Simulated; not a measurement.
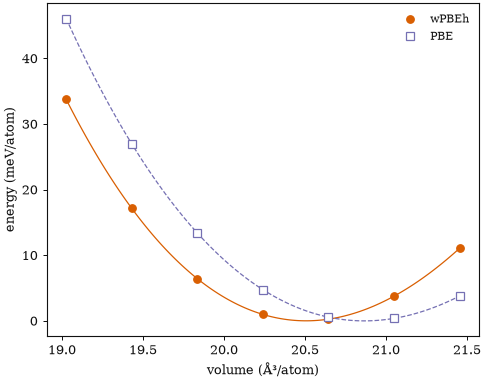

Plotted: energy against volume, with one curve for each functional, for GaP (space group F-43m).

Method: plane-wave DFT, no spin polarisation; energies at scaled volumes of the given cell, shape and fractions fixed, counted from the fit's minimum, third-order Birch-Murnaghan fit. All runs: no spin polarisation.

```
       setting        value
   occupations  Fermi–Dirac
smearing width      0.05 eV
    potentials   built-in PAW
   wave cutoff       420 eV
density cutoff      1680 eV
```

Settings that differ: wPBEh: k mesh 4×4×4; PBE: k mesh 8×8×8.

**Order the curves by fitted equilibrium volume, smallest first.**

wPBEh 20.507, PBE 20.866 Å³/atom.

**Order the curves by fitted bulk modulus, smallest first.**

PBE 76.9, wPBEh 88.0 GPa.

Caveats: coarse k mesh (wPBEh).

Run times: 16 timed runs behind this (inputs of 2 atoms) took 1.3 to 47 s of wall time each (median 6.2 s), on 1 to 2 threads of AMD EPYC 7B13 (Zen 3) or Intel Xeon at 2.3 GHz. The hosts were shared with other jobs. The program was a development build.
